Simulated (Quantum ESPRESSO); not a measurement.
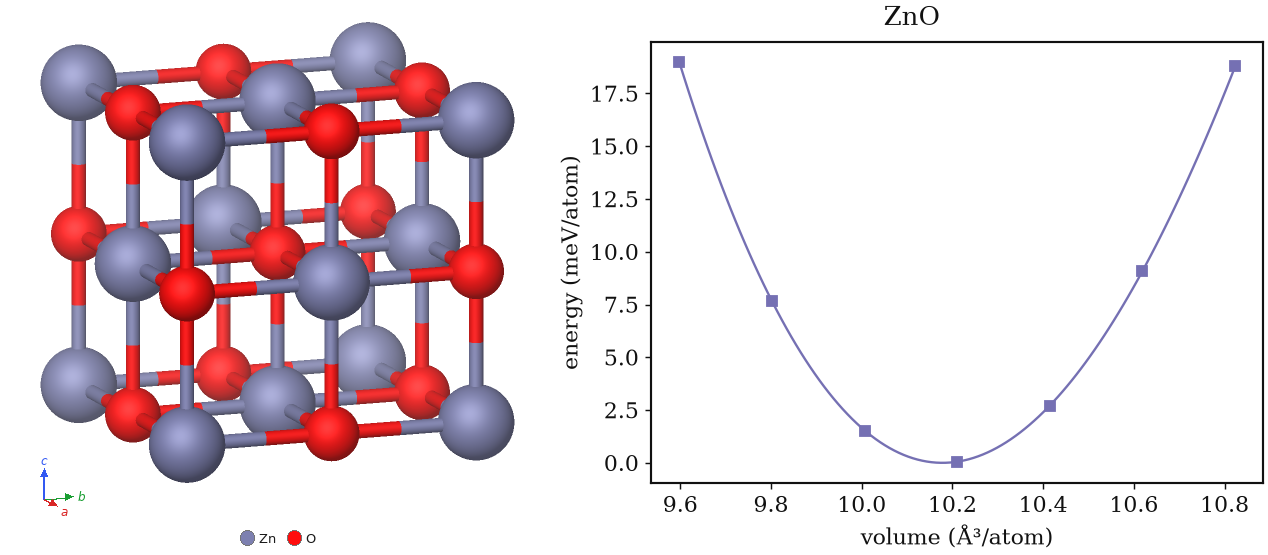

The plot gives the computed energy against volume for ZnO, space group Fm-3m (No. 225). The conventional cell is drawn beside the plot.

Cell as given: a = 3.068 Å, b = 3.068 Å, c = 3.068 Å, α = 60.00°, β = 60.00°, γ = 60.00°; 2 atoms.

Computed with Quantum ESPRESSO 7.5: plane-wave DFT, no spin polarisation; energies at scaled volumes of the given cell, shape and fractions fixed, counted from the fit's minimum, third-order Birch-Murnaghan fit. Level: PBE.

- k mesh: 11×11×11
- occupations: Fermi–Dirac
- smearing width: 0.05 eV
- potentials: SSSP 1.3 efficiency PBE
- wave cutoff: 748.3 eV
- density cutoff: 5987 eV

This calculation gives: equilibrium volume 10.18 Å³/atom and bulk modulus 165 GPa.

Now Zn is replaced by Mg on all its sites, which gives MgO in the same structure. How do these quantities change?

The equilibrium volume falls from 10.18 to 9.59 Å³/atom (−5.8 %) and the bulk modulus falls from 165 to 153 GPa (−7.3 %).

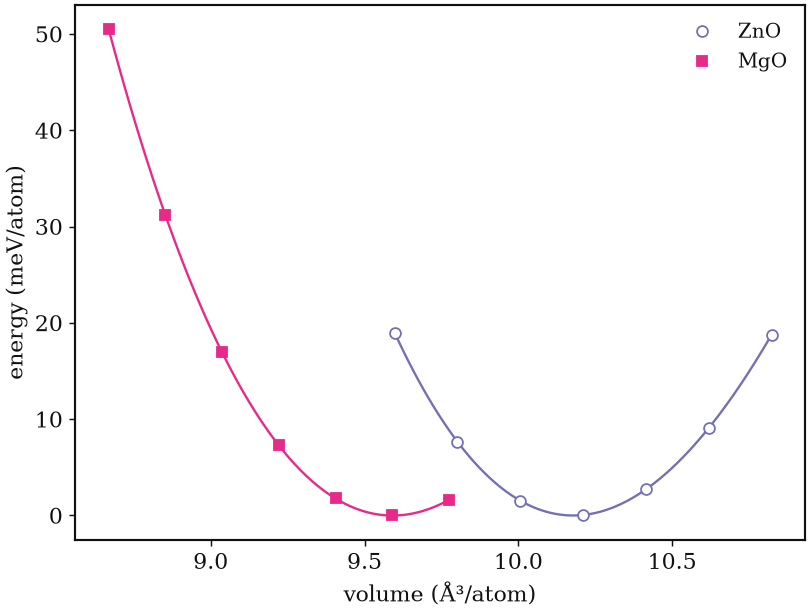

The two results together.

V0 and the bulk modulus come from third-order Birch–Murnaghan fits.

Of two timed runs behind this (PBE equation of state; inputs of 2 atoms), the shorter took 51 s of wall time and the longer 1.8 min, on one thread of Arm Neoverse V2 or Intel Xeon Platinum 8488C (Sapphire Rapids). Launch command: `OMP_NUM_THREADS=1 pw.x -in pw.in > pw.out`. The hosts were shared with other jobs, which can slow a run.
